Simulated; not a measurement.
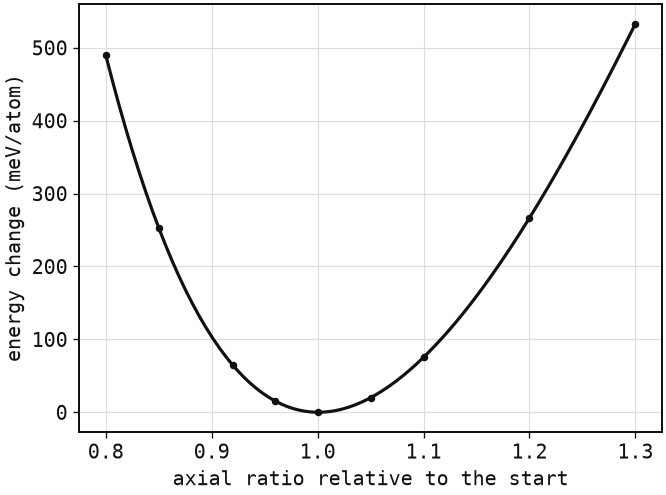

The figure shows the energy change against relative axial ratio for AlGaN₂, space group P3m1 (No. 156).

The given structure:
```yaml
crystal:
  lattice:
    - [3.14528, 0.00000, 0.00000]
    - [-1.57264, 2.72389, 0.00000]
    - [0.00000, 0.00000, 5.09689]
  atoms:
    - { symbol: Al, position: [0.00000, 0.00000, 0.99926] }
    - { symbol: Ga, position: [0.66667, 0.33333, 0.49717] }
    - { symbol: N, position: [0.66667, 0.33333, 0.11180] }
    - { symbol: N, position: [0.00000, 0.00000, 0.62816] }
```

Computed with an electronic-structure code: deformation of a crystal at fixed volume, lengths along the axis scaled against those across it, fractional coordinates fixed, by plane-wave density functional theory with PAW datasets, free energies less that of the undisturbed cell, pressure positive in compression; scalar-relativistic. Level: LDA, no spin polarisation.

wave cutoff 420 eV; k mesh 12×12×6; occupations Gaussian; smearing width 0.05 eV; k shift (0, 0, 0) (mesh steps); start as given; path axial; axis direction (0, 0, 1) (Cartesian unit vector).

From this curve and the settings, what does the calculation give for the pressure and gap on the k mesh at the same points?

The pressure goes from 9.3 GPa at relative axial ratio 0.80 to 11.7 GPa at 1.30, not monotonically, with a low of −5.0 GPa at 1.00, and changes sign near 0.88 and 1.14. The gap on the k mesh stays open and runs from 2.563 eV at relative axial ratio 0.80 to 0.161 eV at 1.30, with its largest value, 2.930 eV, at 0.96.

| axial ratio relative to the start | pressure (GPa) | gap on the k mesh (eV) |
| --- | --- | --- |
| 0.80 | 9.3 | 2.563 |
| 0.85 | 2.2 | 2.671 |
| 0.92 | −3.3 | 2.831 |
| 0.96 | −4.7 | 2.930 |
| 1.00 | −5.0 | 2.891 |
| 1.05 | −4.2 | 2.691 |
| 1.10 | −2.4 | 2.359 |
| 1.20 | 3.6 | 1.365 |
| 1.30 | 11.7 | 0.161 |

Caveats: reference crystal is not relaxed; the atomic fractions, and in a volume scan the shape, are frozen while scaling, which makes layered, chain and framework solids too stiff.

Cost: 9 of the runs behind this (LDA single point; inputs of 4 atoms) took 4.3 to 8.1 s of wall time each (median 4.9 s), on one thread of Intel Xeon Platinum 8488C (Sapphire Rapids). Launch command: `dft run input.yaml --threads 1 --pin off --max-ram 2560MiB --backend cpu --events-out ev --progress --plain --runs-dir out`. The hosts were shared with other jobs. The program was a development build.
